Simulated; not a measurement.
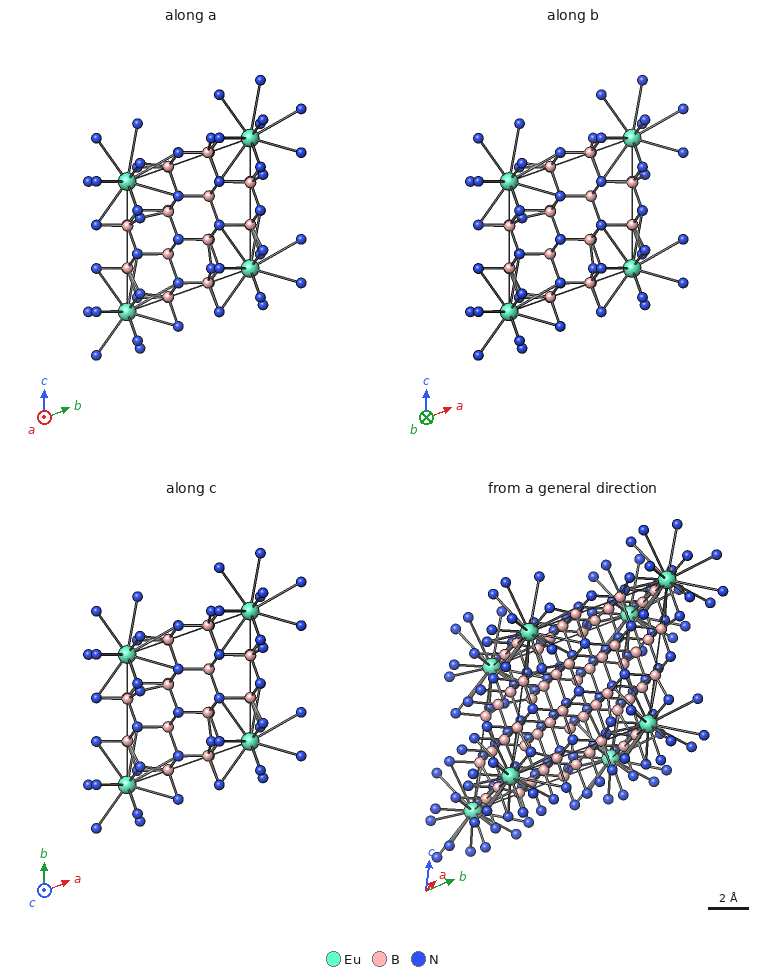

Crystal structure, ball-and-stick style, seen along the a axis, along the b axis, along the c axis and from a general direction. The parallelepiped is the simulation cell. Some neighbours outside the box are added.

The composition is EuB₂₆N₂₇.

How many neighbours does B have, and of what kind?

Answer. Four N in a distorted tetrahedral arrangement at about 1.5 to 1.6 Å.

In how many dimensions do the bonds extend?

Answer. The bonds build a three-dimensional framework.

It goes back to a structure listed in the Materials Project, repeated into a supercell with a point defect put in. The atoms were relaxed in a fixed cell with the program, DFT, PBE, plane-wave PAW, scalar-relativistic.

At this level of theory the cell isn't at rest (compressed, at 22 GPa), so its distances can differ from those at equilibrium, the more so the softer the solid.

The run behind this (54 atoms in its input) took 8.1 min of wall time on one thread of Arm Neoverse V2. The host was shared with other jobs. The program was a development build.
